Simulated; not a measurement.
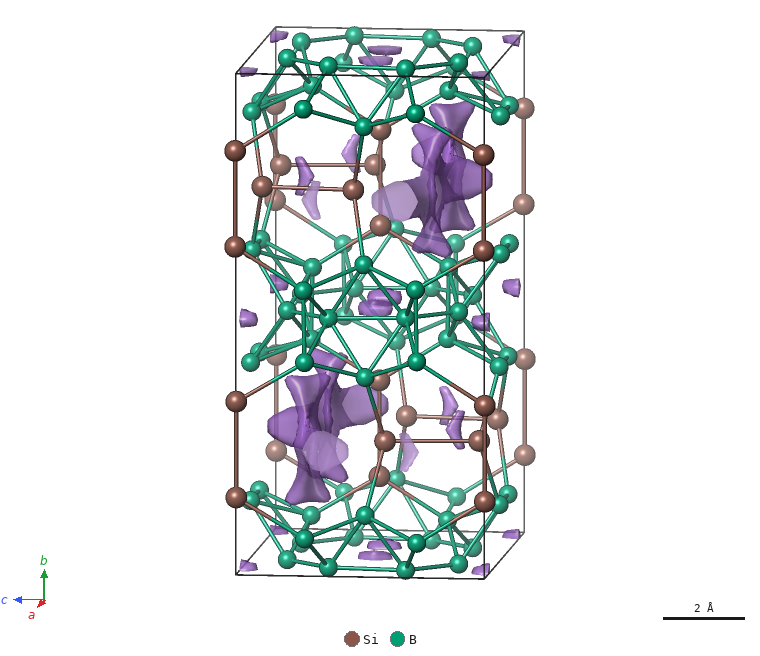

The purple surface encloses the points that the centre of a probe sphere of radius 0.90 Å can occupy in SiB₃ in space group Imma, computed on a grid of about 0.14 Å (1×1×1 cells shown, view nearly along [100]; pale faces close the region where the box cuts it).

Atoms are hard spheres with covalent radii (Cordero): Si 1.11 Å, B 0.84 Å.

Source of the atomic positions: the geometry relaxed with the program, DFT PBE, scalar-relativistic, plane waves, PAW.

```yaml
crystal:
  lattice:
    - [8.37715, 0.00000, 0.00000]
    - [0.00000, 12.58572, 0.00000]
    - [0.00000, 0.00000, 6.22234]
  atoms:
    - { symbol: Si, position: [0.26921, 0.25000, 0.06375] }
    - { symbol: Si, position: [0.26921, 0.75000, 0.93625] }
    - { symbol: Si, position: [0.50000, 0.34570, 0.50225] }
    - { symbol: Si, position: [0.73079, 0.25000, 0.06375] }
    - { symbol: Si, position: [0.73079, 0.75000, 0.93625] }
    - { symbol: Si, position: [0.50000, 0.15430, 0.50225] }
    - { symbol: Si, position: [0.50000, 0.84570, 0.49775] }
    - { symbol: Si, position: [0.50000, 0.65430, 0.49775] }
    - { symbol: B, position: [0.50000, 0.92576, 0.22330] }
    - { symbol: B, position: [0.38934, 0.11236, 0.00275] }
    - { symbol: B, position: [0.38934, 0.61236, 0.99725] }
    - { symbol: B, position: [0.61066, 0.88764, 0.99725] }
    - { symbol: B, position: [0.50000, 0.07424, 0.77670] }
    - { symbol: B, position: [0.38934, 0.88764, 0.99725] }
    - { symbol: B, position: [0.32493, 0.99839, 0.15508] }
    - { symbol: B, position: [0.17507, 0.00161, 0.65508] }
    - { symbol: B, position: [0.82493, 0.99839, 0.34492] }
    - { symbol: B, position: [0.50000, 0.42576, 0.77670] }
    - { symbol: B, position: [0.61066, 0.61236, 0.99725] }
    - { symbol: B, position: [0.32493, 0.00161, 0.84492] }
    - { symbol: B, position: [0.67507, 0.00161, 0.84492] }
    - { symbol: B, position: [0.61066, 0.11236, 0.00275] }
    - { symbol: B, position: [0.50000, 0.56904, 0.77180] }
    - { symbol: B, position: [0.50000, 0.93096, 0.77180] }
    - { symbol: B, position: [0.82493, 0.00161, 0.65508] }
    - { symbol: B, position: [0.61066, 0.38764, 0.00275] }
    - { symbol: B, position: [0.67507, 0.99839, 0.15508] }
    - { symbol: B, position: [0.50000, 0.43096, 0.22820] }
    - { symbol: B, position: [0.50000, 0.06904, 0.22820] }
    - { symbol: B, position: [0.38934, 0.38764, 0.00275] }
    - { symbol: B, position: [0.50000, 0.57424, 0.22330] }
    - { symbol: B, position: [0.17507, 0.99839, 0.34492] }
    - { symbol: Si, position: [0.76921, 0.75000, 0.56375] }
    - { symbol: Si, position: [0.76921, 0.25000, 0.43625] }
    - { symbol: Si, position: [0.00000, 0.84570, 0.00225] }
    - { symbol: Si, position: [0.23079, 0.75000, 0.56375] }
    - { symbol: Si, position: [0.23079, 0.25000, 0.43625] }
    - { symbol: Si, position: [0.00000, 0.65430, 0.00225] }
    - { symbol: Si, position: [0.00000, 0.34570, 0.99775] }
    - { symbol: Si, position: [0.00000, 0.15430, 0.99775] }
    - { symbol: B, position: [0.00000, 0.42576, 0.72330] }
    - { symbol: B, position: [0.88934, 0.61236, 0.50275] }
    - { symbol: B, position: [0.88934, 0.11236, 0.49725] }
    - { symbol: B, position: [0.11066, 0.38764, 0.49725] }
    - { symbol: B, position: [0.00000, 0.57424, 0.27670] }
    - { symbol: B, position: [0.88934, 0.38764, 0.49725] }
    - { symbol: B, position: [0.82493, 0.49839, 0.65508] }
    - { symbol: B, position: [0.67507, 0.50161, 0.15508] }
    - { symbol: B, position: [0.32493, 0.49839, 0.84492] }
    - { symbol: B, position: [0.00000, 0.92576, 0.27670] }
    - { symbol: B, position: [0.11066, 0.11236, 0.49725] }
    - { symbol: B, position: [0.82493, 0.50161, 0.34492] }
    - { symbol: B, position: [0.17507, 0.50161, 0.34492] }
    - { symbol: B, position: [0.11066, 0.61236, 0.50275] }
    - { symbol: B, position: [0.00000, 0.06904, 0.27180] }
    - { symbol: B, position: [0.00000, 0.43096, 0.27180] }
    - { symbol: B, position: [0.32493, 0.50161, 0.15508] }
    - { symbol: B, position: [0.11066, 0.88764, 0.50275] }
    - { symbol: B, position: [0.17507, 0.49839, 0.65508] }
    - { symbol: B, position: [0.00000, 0.93096, 0.72820] }
    - { symbol: B, position: [0.00000, 0.56904, 0.72820] }
    - { symbol: B, position: [0.88934, 0.88764, 0.50275] }
    - { symbol: B, position: [0.00000, 0.07424, 0.72330] }
    - { symbol: B, position: [0.67507, 0.49839, 0.84492] }
```

Is the space open to the probe made of pockets or channels?

Where they connect, they form one-dimensional channels along [100].

What share of the cell can the probe's centre reach?

About 1.8 % of the volume (12 Å³ of 656.0 Å³).

Give the largest included and the largest free sphere.

The largest sphere that fits anywhere has a diameter of 2.58 Å; the largest that can travel through the crystal, about 2.1 Å.

How does the connectivity change as the probe shrinks?

Below a radius of about 1.03 Å the space forms one-dimensional channels along [100]. Below a radius of about 0.80 Å the space forms a three-dimensional network. These are grid estimates, good to about 0.05 Å.

Cost: the PBE cell relaxation behind this (32 atoms in its input) needed 15 min of wall time on one thread of Arm Neoverse N1, with a peak memory of 1.3 GiB. Command: `dft run input.yaml --threads 1 --pin off --max-ram 2560MiB --backend cpu --events-out ev --progress --plain --runs-dir out`. The host was shared with other jobs. The program was a development build.
